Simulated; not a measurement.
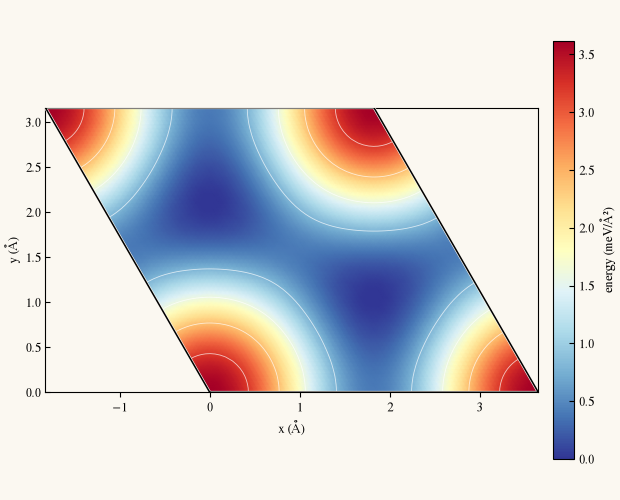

A bilayer of two ZrS₂ sheets (1T type), the upper one turned by 180 degrees about the normal (6 atoms in the cell). The upper layer of a bilayer is slid over the lower one; relaxed at each slide: nothing; the origin of the map has S4 above S3; the distance between the facing planes is held at 3.29 Å. Places are given modulo a cell vector. The map is drawn in real space over the plane of the slide. The grid has 6 × 6 points; 7 points were computed and 29 follow by symmetry. Energies: meV/Å², counted from the lowest grid point. At a held distance the lowest stacking need not be the one that binds best once the distance relaxes. Method: DFT PBE+D3(BJ), scalar-relativistic, plane waves, PAW. Settings: cutoff 420 eV, k-mesh 9×9×1, gaussian smearing 0.05 eV, no spin polarisation.

In the figure: a smooth colour map with a few white contour lines, the outline of one cell of the plane. Between grid points the surface is interpolated.

The lowest grid point is at (2/6, 4/6) of the cell vectors; the map holds 2 wells of about this depth. It is the only kind of minimum in the scanned range. The highest grid point, (0/6, 0/6) of the cell vectors, lies 3.62 meV/Å² above the lowest. On the interpolated surface the easiest way out of the lowest well to a well of about the same depth near (4/6, 2/6) of the cell vectors passes a barrier of about 0.4 meV/Å². Facing atoms of the upper layer at the lowest point: S above S of a deeper plane, the Zr behind them above S; at the highest: S above S, the Zr behind them above Zr.

The upper layer is now not turned; all else is set up alike.

> What will the new map look like?

The lowest place stays at (2/6, 4/6) of the cell vectors. The span from the lowest to the highest grid point grows from 3.62 to 4.16 meV/Å². In the new map: facing atoms of the upper layer at the lowest point: S above S of a deeper plane, the Zr behind them above Zr; at the highest: S above S, the Zr behind them above S.

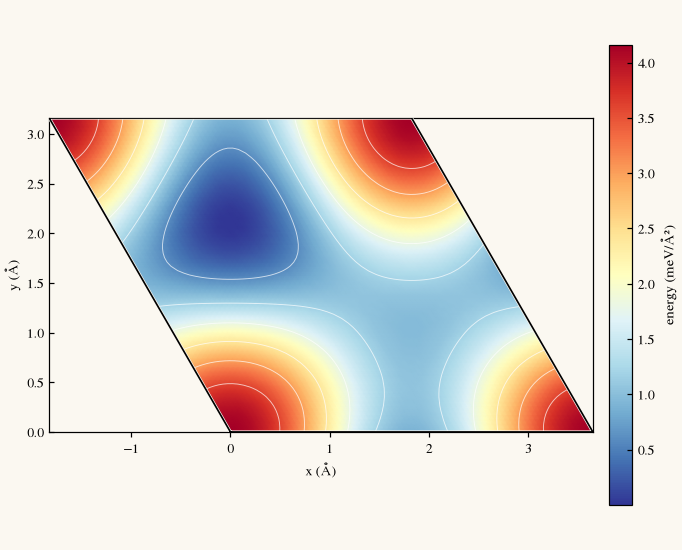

The map after the change, on a colour scale of its own. In the figure: a smooth colour map with a few white contour lines, the outline of one cell of the plane. Between grid points the surface is interpolated.

Of two timed runs behind this (inputs of 6 atoms), the shorter took 2.4 min of wall time and the longer 4.2 min, on one thread of Arm Neoverse V1 or Intel Xeon Platinum 8259CL (Skylake/Cascade Lake). Launch command: `dft run input.yaml --threads 1 --pin off --max-ram 3072MiB --backend cpu --events-out ev --progress --plain --runs-dir out`. The hosts were shared, and the program was a development build.
